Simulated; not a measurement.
SiO$_{2}$

```
Si O
1.0
     5.06907    0.00000    0.00000
    -2.53454    4.38995    0.00000
     0.00000    0.00000    8.55849
Si O
4 8
Direct
  0.66667 0.33333 0.93713
  0.66667 0.33333 0.56287
  0.33333 0.66667 0.06287
  0.33333 0.66667 0.43713
  0.00000 0.42126 0.00000
  0.42126 0.42126 0.50000
  0.57874 0.00000 0.50000
  0.57874 0.57874 0.00000
  0.00000 0.57874 0.50000
  0.66667 0.33333 0.75000
  0.33333 0.66667 0.25000
  0.42126 0.00000 0.00000
```

Space group P6₃22; a structure from a database of computed crystals, not necessarily the ambient phase; computed pressure about 4 GPa in this cell.

The calculation used an electronic-structure code, DFT, PBE, plane-wave PAW, default files, scalar-relativistic.

The density is the valence pseudo-density of a PAW calculation; it isn't the true density close to the nuclei.

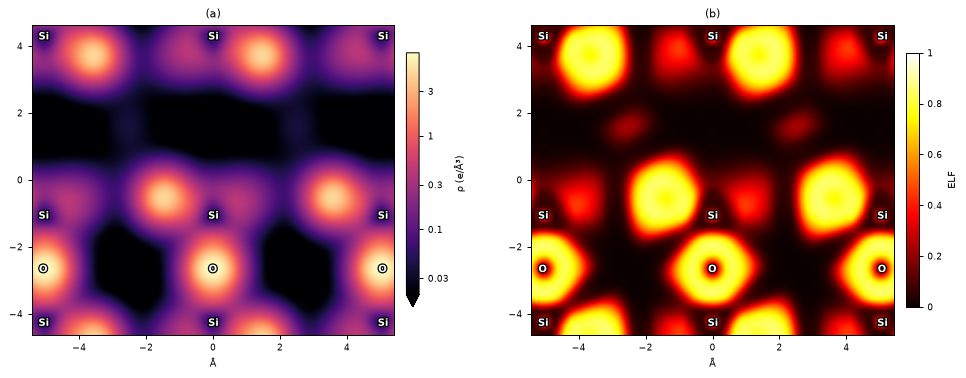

Figure 1. (a) valence electron density; (b) electron localisation function on the (100) plane of the conventional cell.

### What do the fields say about this system?

The plane passes through Si and O nuclei. Atoms just off the plane (O, 0.4 Å away) can leave unmarked features too. Si–O (1.60 Å): the density is about 1.2 e/Å³ at the midpoint; the ELF peaks at about 0.85 between the atoms: a polar covalent bond. The density dies away to nearly zero in the voids. The ELF also peaks beside O, away from the bonds: lone-pair regions.

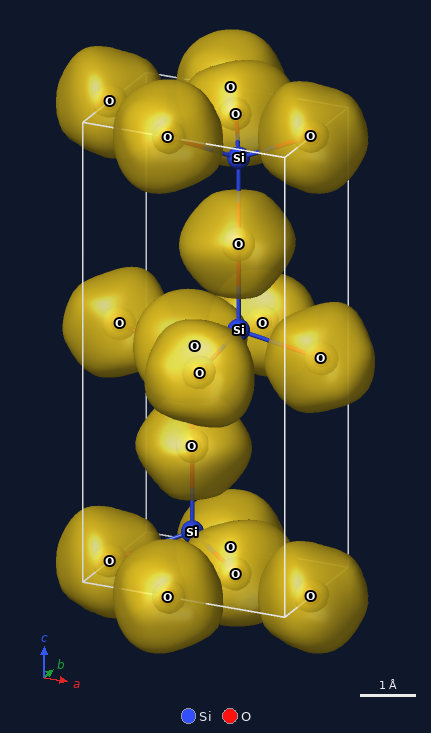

Figure 2. Isosurface of the ELF at 0.6 (yellow), seen slightly off an axis. Only the valence region is drawn (cores and ρ < 0.01 e/Å³ removed). Sticks mark near contacts.

### Identify the bonds, lone pairs and shells in this picture.

The ELF exceeds this value in eight regions on O in which the atom's valence shell and bonds are merged, counted in one cell of 12 atoms. Regions shared between cells count once.

### Does the calculation make it a metal, or give it a gap?

It is gapped, with a Kohn–Sham gap of 5.6 eV on the k-point mesh, an upper bound to the gap of this method.

The run behind this (12 atoms in its input) took 26 s (wall time) on one thread of Arm Neoverse N1, with a peak memory of 0.4 GiB. Launch command: `dft run input.yaml --threads 1 --pin off --max-ram 3072MiB --backend cpu --events-out ev --progress --plain --runs-dir out`. The host was shared, and the program was a development build.
